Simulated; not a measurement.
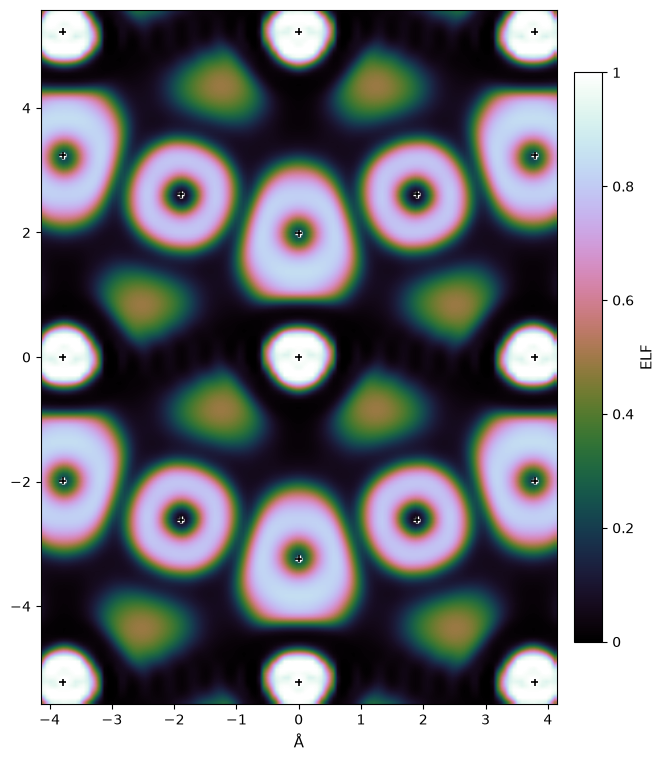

The ELF on a plane through atoms (crosses mark nuclei in the plane).

All numbers below come from an electronic-structure code, DFT PBE, scalar-relativistic, plane waves, PAW.

Candidates:
A. LiNbO₃, a = 7.58 Å, b = 7.58 Å, c = 7.58 Å, α = 87.05°, β = 87.05°, γ = 87.05°. Space group R-3c; a structure from a database of computed crystals, not necessarily the ambient phase.
B. Li₈ZrNb₇O₂₄ (cell with a defect), a = 7.58 Å, b = 7.58 Å, c = 7.58 Å, α = 87.05°, β = 87.05°, γ = 87.05°. Spin-polarised.
C. SnTe, a = 3.90 Å, b = 3.90 Å, c = 8.27 Å, α = 90.00°, β = 90.00°, γ = 90.00°. Space group I4/mmm; computed pressure about 16 GPa in this cell.

Q: Which candidate gave the map?

A: Candidate A: LiNbO₃ on the (101) plane of the calculation cell, which holds Li, Nb and O. Li–O (1.99 Å): the ELF peaks at about 0.85 in the valence shell of O, 0.6 Å from its nucleus, and falls to about 0 next to Li; a closed-shell, largely ionic contact. Nb–O (2.00 Å): the ELF peaks at about 0.80 in the valence shell of O, 0.6 Å from its nucleus, and drops to about 0.25 between the two atoms; no localised pair shows between them.

Wall time of the runs: PBE single point (2 runs, 2 to 40 atoms), 6.5 to 9.3 s each on 1 to 4 threads; PBE relaxation (40 atoms), 2.5 min on 4 threads. They ran on Arm Neoverse V1 or virtual AMD Turin (Zen 5). The times give a sense of scale, and aren't a controlled comparison. The hosts were shared with other jobs. The program was a development build.
